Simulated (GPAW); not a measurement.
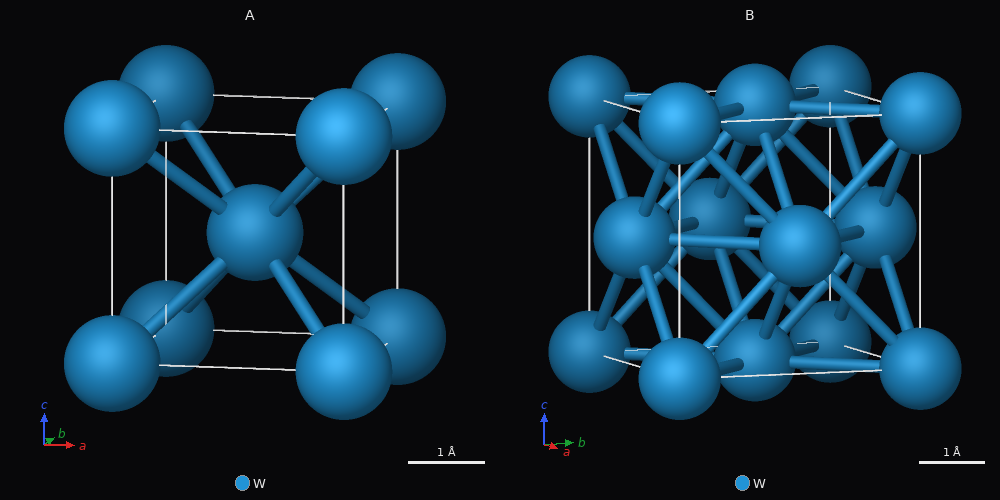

Two structures of W, each relaxed (cell and atoms) at zero pressure; conventional cells in solid outline, small ones repeated, each panel with its own scale. Alike in all runs: GPAW 26.7.0; functional PBEsol; potentials PAW data sets generated in the run's folder for this functional; cutoff 600 eV; occupations fermi-dirac, width 0.05 eV; no spin polarisation; no spin-orbit coupling. The k meshes have like spacings.

### Name the structure in each panel.

A: body-centred cubic (W type), Im-3m; B: face-centred cubic (Cu type), Fm-3m.

### Rank them by energy, lowest first.

A, then B (+484 meV/atom), static energies at zero smearing.

### Collect the results in a table.

| panel | space group | E − E(lowest) (meV/atom) | volume (Å³/atom) |
| --- | --- | --- | --- |
| A | Im-3m | 0 | 15.7 |
| B | Fm-3m | 484 | 16.0 |

The starts are database entries or structure types tried for this composition, and the most stable form need not be among them.

Caveat: later steps reuse the first step's grids; spin-orbit coupling is left out, which matters for W, if less for volumes and forces than for levels.

Cost: of two timed runs behind this (PBEsol cell relaxation), the shorter needed 36 s of wall time and the longer 67 s, on one thread of Arm Neoverse V1 or Intel Xeon at 2.5 GHz (Skylake/Cascade Lake). The hosts were shared, so the times are rough.
